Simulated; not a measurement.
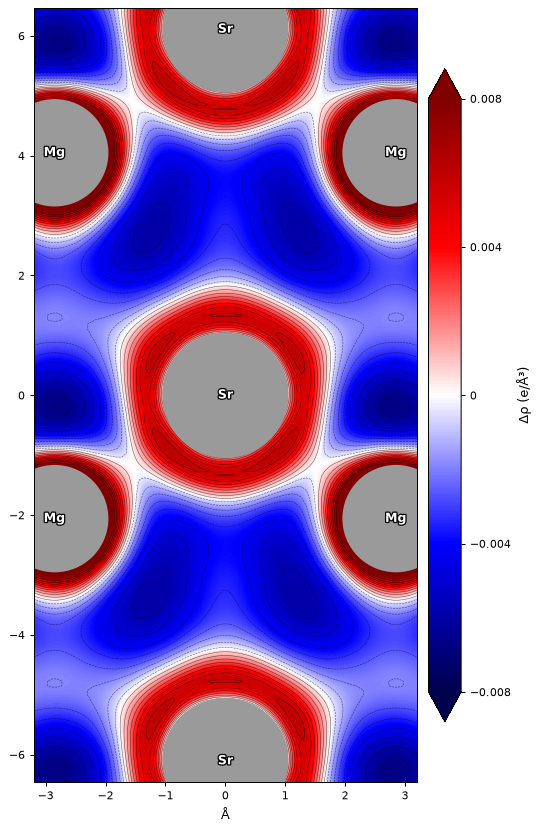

SrMg₂: difference of two self-consistent densities at the same geometry, ρ(LDA) − ρ(r2SCAN), on the (110) plane of the conventional cell. Grey discs cover the cores, where the PAW densities can't be compared. Cores are masked to 1.0 Å (Sr) and 0.9 Å (Mg).

Space group Cmcm. The cell comes from a database of computed structures, not from a measurement.

Both runs: unnamed code, scalar-relativistic, plane waves and PAW, cutoffs of 420 and 500 eV, same k-points and PAW files (made with PBE).

How does the change of level move the electrons?

Answer. Against r2SCAN, and outside the masked cores, the largest gain lies at the edge of the masked core of Mg, and the largest loss, 0.008 e/Å³, lies 1.9 Å from a magnesium nucleus.
Bader charges are Sr +1.07 and Mg −0.53 e with r2SCAN and Sr +0.84 and Mg −0.42 e with LDA. Among metals such charges hang on how the charge between the atoms is shared out.
At this volume the pressure is 0 GPa with r2SCAN and −2 GPa with LDA.

Cost: of two timed runs behind this (inputs of 6 atoms), the shorter took 37 s of wall time and the longer 78 s, on 2 threads of Arm Neoverse N1. The hosts were shared with other jobs. The program was a development build.
